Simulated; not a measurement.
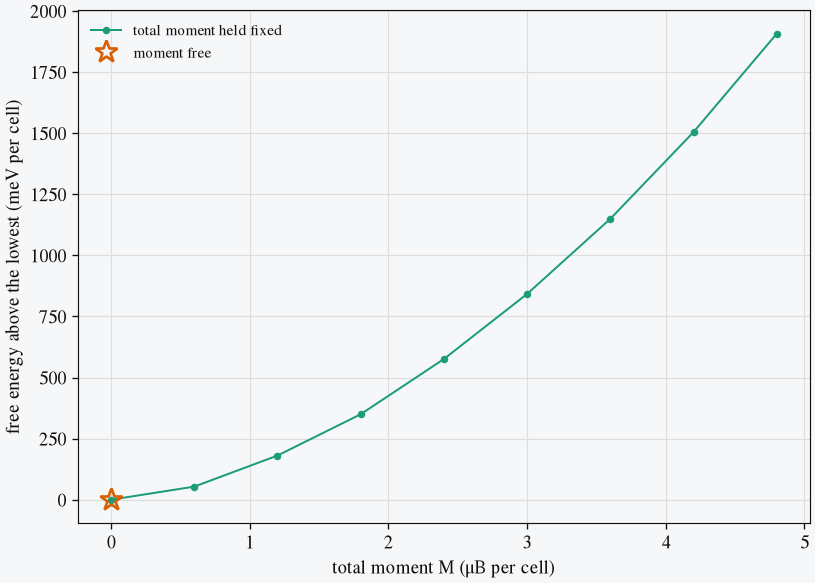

Fixed-spin-moment scan.
The run: YNi2 (Fd-3m, 6 atoms in the cell), by DFT, PBE, PAW, plane waves, scalar-relativistic; cutoff 420 eV, 6×6×6 k-mesh, Fermi–Dirac smearing of 0.05 eV, collinear spins.

Q: Which total moment is preferred in this cell?

A: Among the held moments the energy is lowest at M = 0 μB. The best free run ends at M = 0.0 μB, at or below every held value. Antiparallel orders weren't tried, and these are the states found from these starts; lower ones may exist.

Timing: 11 timed runs behind this (inputs of 6 atoms) took 3.6 to 12 s of wall time each (median 7.9 s), on 2 threads (processor not recorded). The program was a development build.
